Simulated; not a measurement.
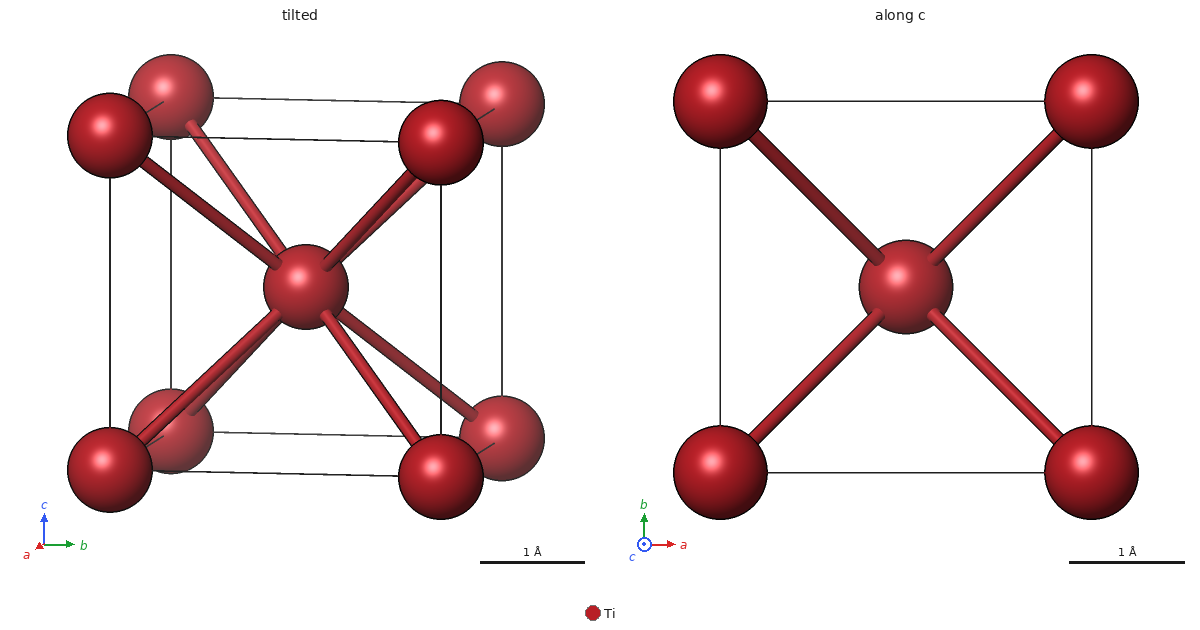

The crystal in a ball-and-stick representation, seen slightly off an axis and along the c axis. Thin lines show the conventional unit cell, with boundary atoms drawn in all their periodic places.

Ti, body-centred cubic (W type), space group Im-3m (No. 229), a = 3.256 Å, b = 3.256 Å, c = 3.256 Å, α = 90.00°, β = 90.00°, γ = 90.00°. Origin of the cell: a measured structure from the Crystallography Open Database. Earlier steps of the study may have refined or changed the cell and positions. A calculation with the program used it as input.

This one geometry was computed with an electronic-structure code (DFT, plane waves, PAW) at three levels of theory: LDA, r2SCAN and PBE.

### Which level gives the highest pressure at this volume, and what does that say about its equilibrium volume?

Highest: r2SCAN (-0.4 GPa) and PBE (0.0 GPa), which points to the largest equilibrium volume. Lowest, with the smallest volume: LDA (-8.8 GPa). Levels within 0.5 GPa of each other can't be told apart.

### How does the band gap change with the level of theory?

All levels give a metal.

### Collect the results in a table.

| level | cutoff (eV) | k-mesh of the run's cell | gap (eV) | pressure (GPa) |
| --- | --- | --- | --- | --- |
| LDA | 420 | 18×18×18 | metal | -8.8 |
| r2SCAN | 500 | 18×18×18 | metal | -0.4 |
| PBE | 420 | 18×18×18 | metal | 0.0 |

Gaps are taken on the k-mesh, the band path or extra points of each run.

Wall-clock times: LDA single point, 11 s; PBE single point, 11 s; r2SCAN single point, 19 s. They ran on one thread of Arm Neoverse V1. Launch command: `dft run input.yaml --threads 1 --pin off --max-ram 2560MiB --backend cpu --events-out ev --progress --plain --runs-dir out`. The times give a sense of scale, and aren't a controlled comparison. The hosts were shared, so the times are rough. The program was a development build.
